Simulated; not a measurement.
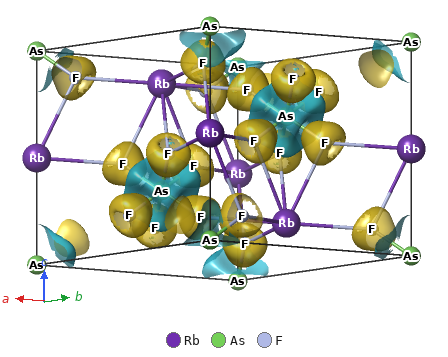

Figure 1: RbAsF6. Density of the crystal less the sum of free-atom densities: yellow surfaces at +0.06 and cyan ones at −0.06 e/Å³, in the conventional cell seen at an oblique angle (the regions close to the nuclei are left out). Cores are masked to 1.0 Å (Rb), 0.8 Å (As) and 0.6 Å (F).

Space group R-3; not relaxed (largest force 0.5 eV/Å); the calculation finds a residual pressure of about 5 GPa at this fixed cell. The cell comes from a database of computed structures, not from a measurement.

These are results of an electronic-structure code, DFT PBE, scalar-relativistic, plane waves, PAW, not measurements.

Core electrons are frozen (PAW), so the fields are smoothed inside the atomic spheres.

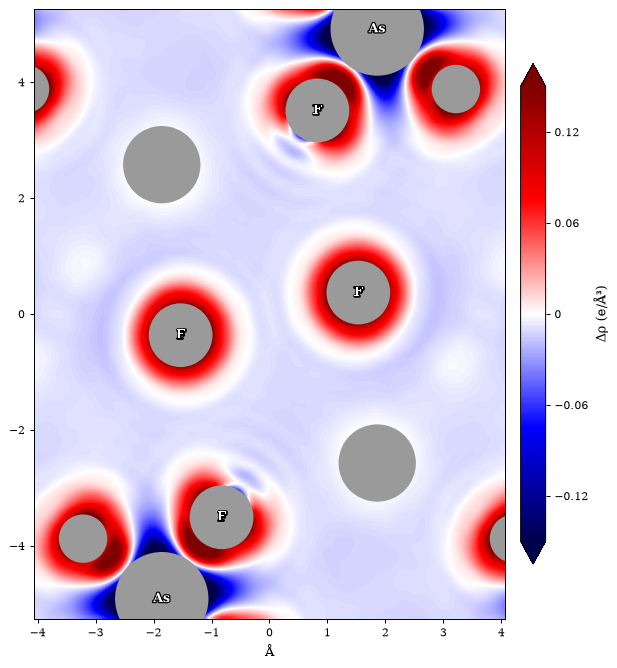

Second picture: a map on the (101̄) plane of the conventional cell, with grey discs over the atomic cores.

### Read the map: where is density gained and where lost?

As–F (1.75 Å): Δρ is +0.08 e/Å³ at the midpoint, with a peak of 0.25 e/Å³ 0.7 Å from F: bond charge of a polar bond.
- F–Rb (2.94 Å): Δρ is −0.007 e/Å³ at the midpoint, so little or no bond charge builds up halfway (this contact isn't in the plane drawn).
- Over the whole cell, outside the masked cores, the largest gain, 0.25 e/Å³, lies 0.6 Å from a fluorine nucleus and 1.1 Å from an arsenic one, and the largest loss lies at the edge of the masked core of As.
- The rearranged charge, half the integral of |Δρ|, is about 0.21 e an atom.
- Bader charges: Rb +0.94, As +3.14 and F −0.68 e.

The run took 110 s on 1 thread of Arm Neoverse N1, on a shared host, peak memory 0.44 GiB.
